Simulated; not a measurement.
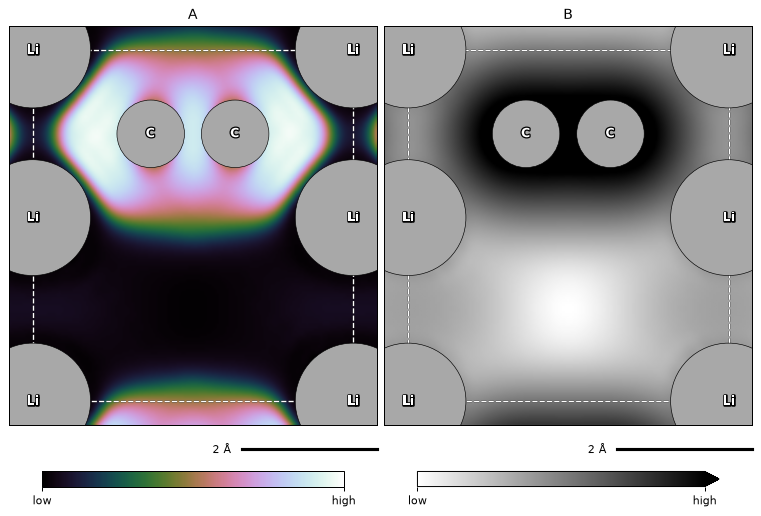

LiC: 2 fields on the (100) plane of the conventional cell, with unlabelled colour scales. Grey discs cover the atomic cores.

Space group Immm.

These are results of DFT LDA, scalar-relativistic, plane waves, PAW, not measurements.

The panels show electron localisation function and valence pseudo-density in some order. Assign them.

Panel A: electron localisation function. Panel B: valence pseudo-density. From the grid: C–C (1.25 Å): ρ is about 2.8 e/Å³ halfway; the ELF peaks at about 0.90 between the atoms. Li–C (2.14 Å): ρ is about 0.31 e/Å³ halfway; the ELF peaks at about 0.95 in the valence shell of C, 0.9 Å from its nucleus, and is about 0.85 at the midpoint.

A run of the LDA cell relaxation behind this (4 atoms in its input) took 9.8 s of wall time on 2 threads of Arm Neoverse V2. The host was shared, and the program was a development build.
